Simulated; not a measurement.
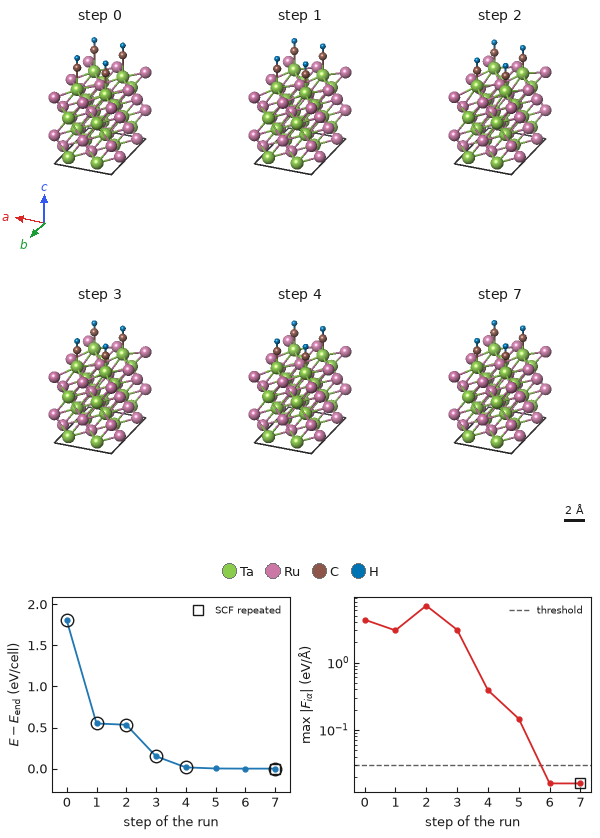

Frames of a constrained relaxation of a slab of composition Ta4HRu4C (cut from the Pm-3m phase), marked on the history of the run. The picture is a ball-and-stick view of the 2 × 2 repeat of the cell, outlined in the plane, without the vacuum, seen from a free direction.

Case: CH put at a top Ta site. The slab is the (1 1 0) face of TaRu with CH on it. 4 atoms are held fixed.

These are results of an electronic-structure code, DFT PBEsol, scalar-relativistic, plane waves, PAW, not measurements.

Input
```yaml
crystal:
  lattice:
    - [3.1398067953, 0.0, 0.0]
    - [0.0, 4.4403573532, 0.0]
    - [0.0, 0.0, 26.7605360298]
  atoms:
    - { symbol: Ta, position: [0.5, 0.0, 0.3176319036] }
    - { symbol: Ru, position: [0.0, 0.5, 0.3176319036] }
    - { symbol: Ta, position: [0.5, 0.5, 0.40059656] }
    - { symbol: Ru, position: [0.0, 0.0, 0.40059656] }
    - { symbol: Ta, position: [0.5, 0.0, 0.4851922261] }
    - { symbol: Ru, position: [0.0, 0.5, 0.4842799605] }
    - { symbol: Ta, position: [0.5, 0.5, 0.5682782019] }
    - { symbol: Ru, position: [0.0, 0.0, 0.5605093313] }
    - { symbol: C, position: [0.5, 0.5, 0.6602046116] }
    - { symbol: H, position: [0.5, 0.5, 0.7013099168] }
basis:
  ecutwfc: 420
kpoints:
  mp_grid: { grid: [9, 7, 1] }
hamiltonian:
  xc: pbesol
scf:
  occupations: { method: gaussian, width: 0.1 }
output:
  forces: true
  eigenvalues: true
  write_density: true
  write_potential: true
  elf: true
  volumetric_format: npy
relax:
  adjacent_minimum: "off"
  f_tol: 0.03
  max_steps: 70
  constraints: [{ sites: [0, 1, 2, 3] }]
efield:
  axis: 3
  dipole_correction: true
  ramp_width: 0.04
```

Run as
```bash
dft run input.yaml --threads 2 --pin off --max-ram 5120MiB --backend cpu --events-out ev --progress --plain --runs-dir out
```

Question: Describe the path.

Answer: The largest moves, 0.43 Å, are those of C9 and H10. H10 goes along the normal (−c). By element the largest moves are H 0.43 Å, C 0.43 Å, Ta 0.12 Å, Ru 0.05 Å. The cell doesn't change. Some distances before and after: Ta7–C9 2.460 → 1.911 Å, Ru6–Ta7 2.742 → 2.887 Å, Ta5–Ta7 3.142 → 3.212 Å, Ta3–Ru6 2.735 → 2.693 Å. Bond angles that change, for instance: Ta7–Ru8–Ta7 171.3° → 165.2°, Ta5–Ru8–Ta7 114.4° → 117.3°, Ta5–Ru8–Ta7 72.9° → 75.2°. Over 6 accepted moves (7 points after the start) the energy falls by 1.804 eV per cell of the calculation. Largest force component: 4.3 eV/Å at the start, 0.016 eV/Å at the end. 1 step only repeated the SCF at the same geometry. The run may lie on a higher electronic state than the lowest, so the end point isn't shown to be the ground-state structure. From step 0 to 1: Ta7 moves most (0.20 Å), energy −1.254 eV per cell of the calculation. From step 1 to 2: Ta and C atoms move most (0.19 Å), energy −15.9 meV per cell of the calculation. From step 2 to 3: H10 moves most (0.20 Å), energy −0.384 eV per cell of the calculation. From step 3 to 4: Ta7 moves most (0.14 Å), energy −0.135 eV per cell of the calculation. From step 4 to 7: Ta and C atoms move most (0.06 Å), energy −15.3 meV per cell of the calculation.

| step | E − E(0), meV/atom | largest force component, eV/Å | note |
| --- | --- | --- | --- |
| 0 | 0.00 | 4.3349 |  |
| 1 | -125.41 | 3.0042 |  |
| 2 | -126.99 | 7.0076 |  |
| 3 | -165.35 | 3.0678 |  |
| 4 | -178.85 | 0.3889 |  |
| 5 | -180.21 | 0.1463 |  |
| 6 | -180.38 | 0.0160 |  |
| 7 | -180.38 | 0.0160 | same geometry, SCF repeated |

Limits of the set-up: the periodic images lie only 3.1 Å apart, so the values are limited by the cell's size.

The PBEsol relaxation behind this (10 atoms in its input) took 4.7 min on 2 threads of Arm Neoverse V2, with a peak memory of 0.97 GiB. The host was shared with other jobs. The program was a development build.
